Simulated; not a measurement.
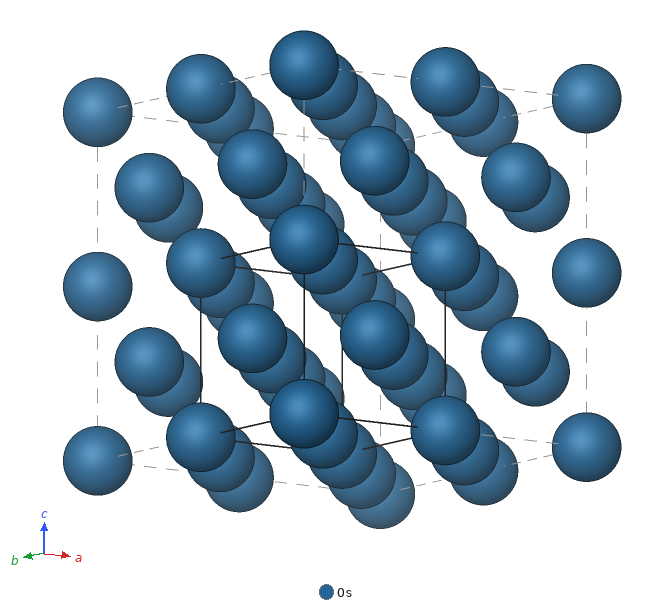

A spheres-only rendering, viewed from a general direction. One drawn cell (a repeat of the simulation cell) is drawn solid; the view covers 2×2×2 cells. Cell: a = 3.911 Å, b = 3.969 Å, c = 3.969 Å, α = 90.00°, β = 90.00°, γ = 90.00°.

The element is osmium. Strictly the space group is I4/mmm (No. 139, within 0.01 Å). It is a distorted form of a face-centred cubic structure, space group Fm-3m (No. 225) within 0.25 Å: face-centred cubic (Cu type). The cell holds four atoms. The neighbours of Os are twelve Os in a cuboctahedral arrangement at about 2.8 Å.

The model was built from a structure as deposited in the Crystallography Open Database. The cell was then strained or its atoms displaced on purpose. It was run through an electronic-structure code as a DFT input.

At this level of theory the cell isn't at rest (stretched, at -24 GPa), so its distances can differ from those at equilibrium, the more so the softer the solid.

Timing: the PBE single point behind this took 1.7 s on one thread (processor not recorded). Command: `dft run input.yaml --threads 1 --pin off --max-ram 1331MiB --backend cpu --events-out ev --progress --plain --runs-dir out`. The program was a development build.
